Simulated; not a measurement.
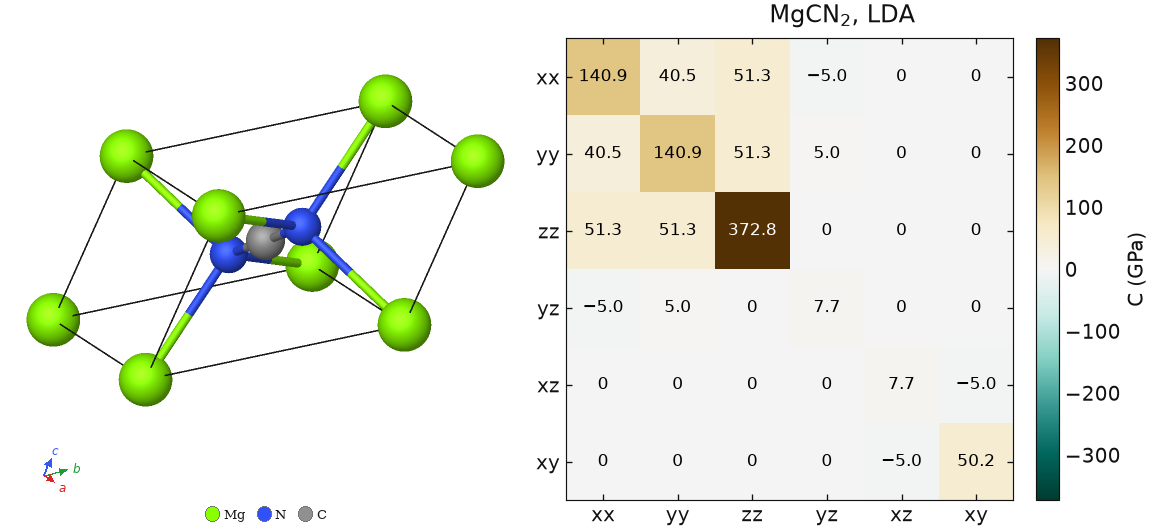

Calculation: plane-wave DFT, no spin polarisation; elastic constants in Voigt order on the axes of the given cell. Level: LDA.

```tsv
setting	value
k mesh	6×6×6
occupations	fixed
potentials	built-in PAW
wave cutoff	420 eV
density cutoff	1680 eV
program settings	xc grid level 1
```

The given structure:
```xyz
4
Lattice="1.6300 0.9411 4.7157 -1.6300 0.9411 4.7157 0.0000 -1.8822 4.7157" Properties=species:S:1:pos:R:3 pbc="T T T"
Mg    0.0000    0.0000    0.0000
N     0.0000    0.0000    8.2990
N     0.0000    0.0000    5.8480
C     0.0000    0.0000    7.0735
```

**Figure.** Stiffness matrix in Voigt order for MgCN₂, space group R-3m (No. 166). The cell is drawn beside the plot.

All six eigenvalues of the matrix are positive (the least is 7.12 GPa), so the crystal is mechanically stable. Over all directions E runs from 24 to 344 GPa, a ratio of 14, a strong anisotropy. E is 120 GPa along x, 120 GPa along y and 344 GPa along z, and 27 GPa along the body diagonal x + y + z. The Hill averages are K = 96 GPa and G = 31 GPa; K/G = 3.06.

Limits of the calculation: cell stressed by over 3 GPa.

The LDA elastic-constant run behind this (4 atoms in its input) took 45 s of wall time on 2 threads of AMD EPYC 7R43 (Zen 3). Command: `dft run input.yaml --threads 2 --pin off --max-ram 5120MiB --backend cpu --events-out ev --progress --plain --runs-dir out`. The host was shared with other jobs. The program was a development build.
